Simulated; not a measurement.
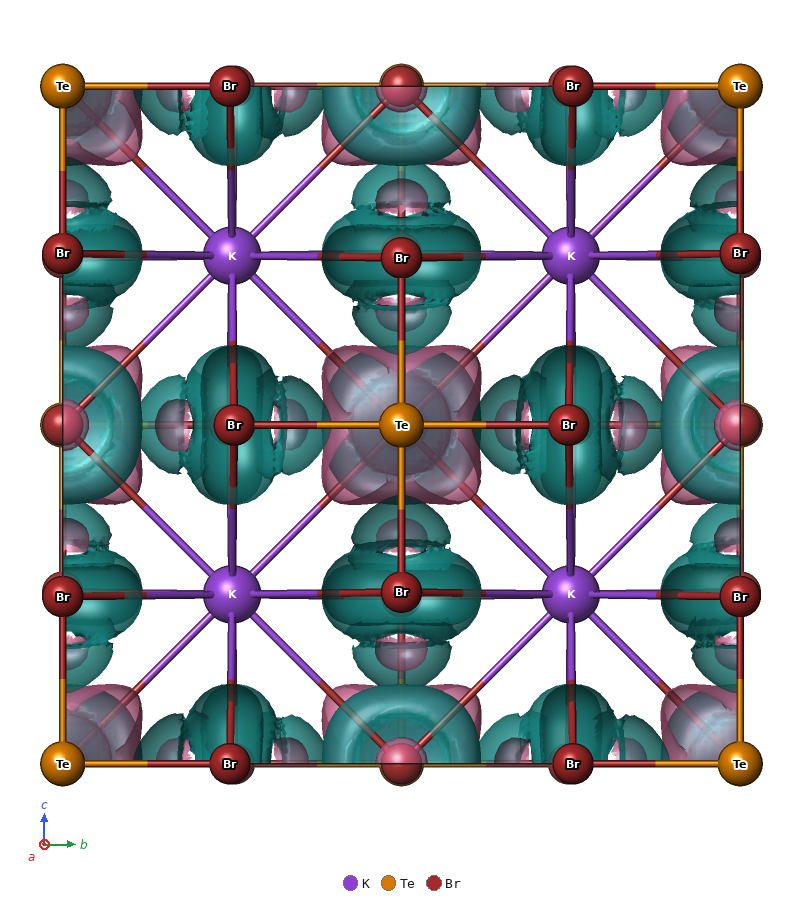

Figure. K$_{2}$TeBr$_{6}$. Bonding charge density, ρ(crystal) − Σ ρ(neutral atoms): teal surfaces at +0.02 and pink ones at −0.02 e/Å³, in the conventional cell seen along the a axis (the regions close to the nuclei are left out). Cores are masked to 1.0 Å (K), 0.9 Å (Te) and 0.8 Å (Br).

Space group Fm-3m; not relaxed (largest force 0.7 eV/Å); the calculation finds a residual pressure of about 2 GPa at this fixed cell.

Level of theory: DFT PBE, scalar-relativistic, plane waves, PAW.

Core electrons are frozen (PAW), so the fields are smoothed inside the atomic spheres.

### Read the map: where is density gained and where lost?

Br–Te (2.65 Å): Δρ is +0.06 e/Å³ at the midpoint. Over the whole cell, outside the masked cores, the largest gain, 0.07 e/Å³, lies 1.2 Å from a bromine nucleus and 1.5 Å from a tellurium one, and the largest loss, 0.08 e/Å³, lies 1.1 Å from a tellurium nucleus. The rearranged charge, half the integral of |Δρ|, is about 0.17 e an atom. Bader charges: K +0.89, Te +1.41 and Br −0.53 e.

### Metal or insulator at this level?

It is gapped, with a Kohn–Sham gap of 2.0 eV on the k-point mesh.

Run time: 78 s on 2 threads of AMD EPYC (Zen 3), with other jobs on the host, peak memory 0.62 GiB.
